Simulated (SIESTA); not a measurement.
## FeS₂: 7 runs along one coordinate

System: FeS₂ (Pnnm, 6 atoms in the cell).
Method: Kohn-Sham DFT of a periodic cell, PBE, PseudoDojo 0.4 standard, converted to PSML, spin-polarised (SIESTA 5.4.2).

The 7 runs differ only in the geometry, by an even scaling of the cell at fixed fractional positions. The structure derives from an entry of the Crystallography Open Database.

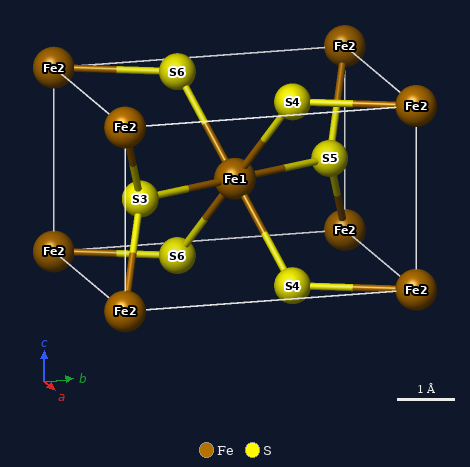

Figure 1. The structure of run 4 (ball-and-stick view of the cell of the calculation, seen slightly off an axis; atoms are numbered from 1 in the order of the input).

## Input of run 4
```
SystemName                      Marcasite
SystemLabel                     FeS2
NumberOfSpecies                 2
NumberOfAtoms                   6
%block ChemicalSpeciesLabel
  1  26 Fe
  2  16 S
%endblock ChemicalSpeciesLabel

LatticeConstant                 1.0 Ang
%block LatticeVectors
     4.4400000000     0.0000000000     0.0000000000
     0.0000000000     5.3900000000     0.0000000000
     0.0000000000     0.0000000000     3.3700000000
%endblock LatticeVectors
AtomicCoordinatesFormat         Fractional
%block AtomicCoordinatesAndAtomicSpecies
     0.5000000000     0.5000000000     0.5000000000  1  Fe
     0.0000000000     0.0000000000     0.0000000000  1  Fe
     0.7030000000     0.1250000000     0.5000000000  2  S
     0.7970000000     0.6250000000     0.0000000000  2  S
     0.2970000000     0.8750000000     0.5000000000  2  S
     0.2030000000     0.3750000000     0.0000000000  2  S
%endblock AtomicCoordinatesAndAtomicSpecies

%block kgrid.MonkhorstPack
    4   0   0  0.0
    0   4   0  0.0
    0   0   6  0.0
%endblock kgrid.MonkhorstPack
XC.Functional                   GGA
XC.Authors                      PBE
PAO.BasisSize                   DZP
PAO.EnergyShift                 0.002 Ry
Mesh.Cutoff                     800 Ry
Spin                            polarized
%block DM.InitSpin
    1   3.000
    2   3.000
    3   0.000
    4   0.000
    5   0.000
    6   0.000
%endblock DM.InitSpin
OccupationFunction              FD
ElectronicTemperature           0.05 eV
MaxSCFIterations                200
SCF.MustConverge                false
SCF.Mixer.Method                Pulay
SCF.Mixer.Weight                0.1
SCF.Mixer.History               10
SCF.DM.Tolerance                5.0e-05
SCF.H.Tolerance                 1.0e-03 eV
WriteForces                     true
Charge.Mulliken                 end
```

Command:
```bash
siesta < FeS2.fdf > FeS2.out 2>&1
```

Run 3 differs from it as follows:
```diff
-     4.4400000000     0.0000000000     0.0000000000
-     0.0000000000     5.3900000000     0.0000000000
-     0.0000000000     0.0000000000     3.3700000000
+     4.4102004444     0.0000000000     0.0000000000
+     0.0000000000     5.3538244134     0.0000000000
+     0.0000000000     0.0000000000     3.3473818688
```

## Results, with one run withheld

| run | volume per atom (Å³) | free energy per atom, from the lowest run given (meV) | pressure (GPa) | gap on the mesh (eV) |
| --- | --- | --- | --- | --- |
| 1 | 12.635 | 48.97 | 15.31 | 1.05 |
| 2 | 12.904 | 27.06 | 10.90 | 0.99 |
| 3 | 13.173 | ? | ? | ? |
| 4 | 13.442 | 3.29 | 3.54 | 0.87 |
| 5 | 13.710 | 0.00 | 0.40 | 0.82 |
| 6 | 13.979 | 1.75 | −2.38 | 0.77 |
| 7 | 14.248 | 7.87 | −4.91 | 0.72 |

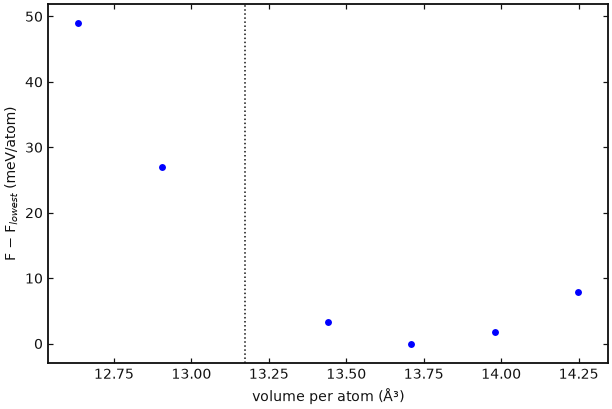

Figure 2. Free energy per atom of the runs given; the dotted line marks run 3.

What should run 3 give?

A cubic polynomial in V^(−2/3) (the Birch–Murnaghan form), fitted to the 6 runs given, misses them by at most 0.03 meV per atom. With x = V^(−2/3) − 0.17667 Å⁻², it reads F = 2.7599 + 2303.1 x + 4.7902e+05 x² + 8.375e+05 x³ (meV per atom). At run 3 it gives 12.07 meV per atom, and the run itself gives 12.08. The slope of the fit gives a pressure −dF/dV of 7.01 GPa there, and the run prints 7.05 GPa. The fit has its minimum at 13.748 Å³ per atom, where V d²F/dV² gives 149 GPa. Cell shape and fractional positions are held, so this is the stiffness under even scaling; the relaxed bulk modulus wasn't computed. The gap on the mesh goes, without turning, from 1.05 eV in run 1 to 0.72 eV in run 7; run 3 has 0.93 eV. These are gaps of this functional on this mesh, which can miss the band edges; they aren't the measured gap.

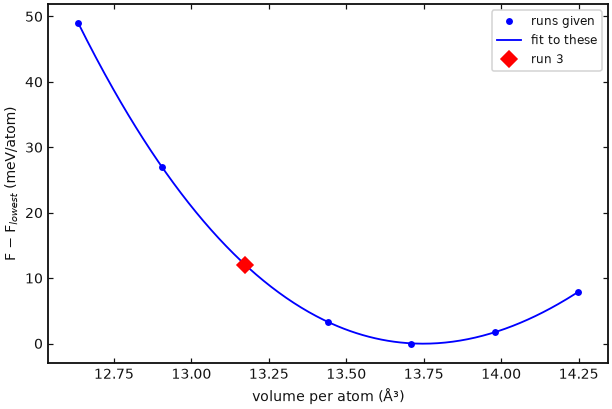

Figure 3. The fit and the withheld run.

## Some lines of the output (run 3)
```
[...]
outcell: Cell volume (Ang**3)        :     79.0365
stepf: Fermi-Dirac step function
siesta: Etot    =     -8019.432089
siesta: FreeEng =     -8019.466592
        iscf     Eharris(eV)        E_KS(eV)     FreeEng(eV)     dDmax    Ef(eV) dHmax(eV)
siesta: E_KS(eV) =            -8024.0210
siesta: E_KS - E_eggbox =     -8024.0210
siesta: Etot    =     -8024.020974
siesta: FreeEng =     -8024.020987
siesta:         Fermi =      -4.833747
siesta: Cell volume =         79.036502 Ang**3
    Orbital volume contribution        =           4.659932 eV
```

Notes: Points of doubt noted for this run: mulliken charges mean little with such far-reaching orbitals. Semilocal DFT without U tends to delocalise the d electrons of such compounds and to underestimate the gap. With a small basis of atomic orbitals these values can differ much from converged plane-wave results.

Timing: 7 timed runs behind this (PBE single point; inputs of 6 atoms) took 4.5 to 6.7 min of wall time each (median 4.9 min), on one thread of Arm Neoverse V1. The hosts were shared with other jobs, which can slow a run.
